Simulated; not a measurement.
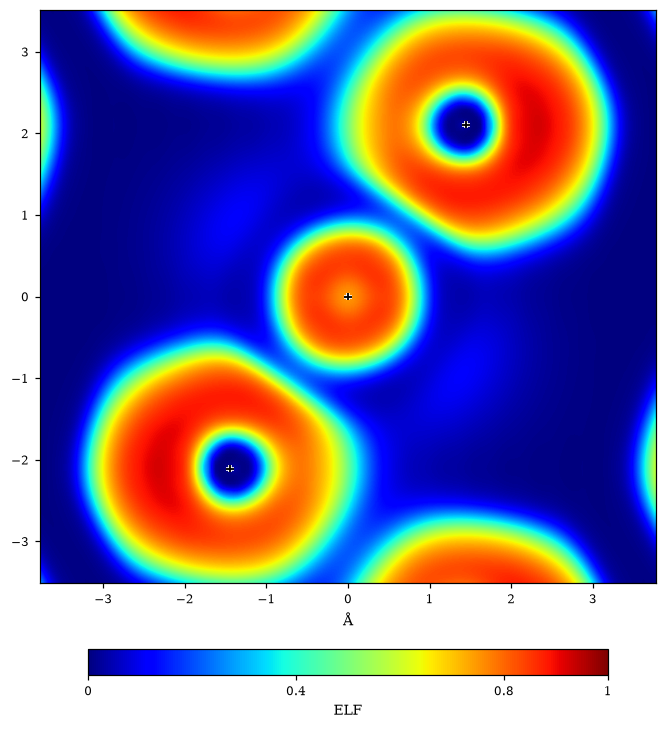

The ELF on a plane through atoms (crosses mark nuclei in the plane).

Method: DFT PBE, spin-orbit coupling, plane waves, PAW.

Candidates:
A. WN2, a = 2.93 Å, b = 2.93 Å, c = 3.91 Å, α = 90.00°, β = 90.00°, γ = 120.00°. Space group P-6m2; a structure taken from a database or generated by program, which may or may not match a known phase.
B. HfS2, a = 3.65 Å, b = 3.65 Å, c = 6.86 Å, α = 90.00°, β = 90.00°, γ = 120.00°. Space group P-3m1; a structure taken from a database or generated by program, which may or may not match a known phase.

Q: Which system is this?

A: Candidate B: HfS2 on the (110) plane of the conventional cell, which holds Hf and S. Hf–S (2.56 Å): the ELF peaks at about 0.85 in the valence shell of S, 0.8 Å from its nucleus, and is about 0.40 at the midpoint.

Timing: of two timed runs behind this (PBE single point with spin-orbit coupling; inputs of 3 atoms), the shorter took 57 s of wall time and the longer 3.6 min, on one thread of Intel Xeon at 2.5 GHz (Skylake/Cascade Lake). The hosts were shared, and the program was a development build.
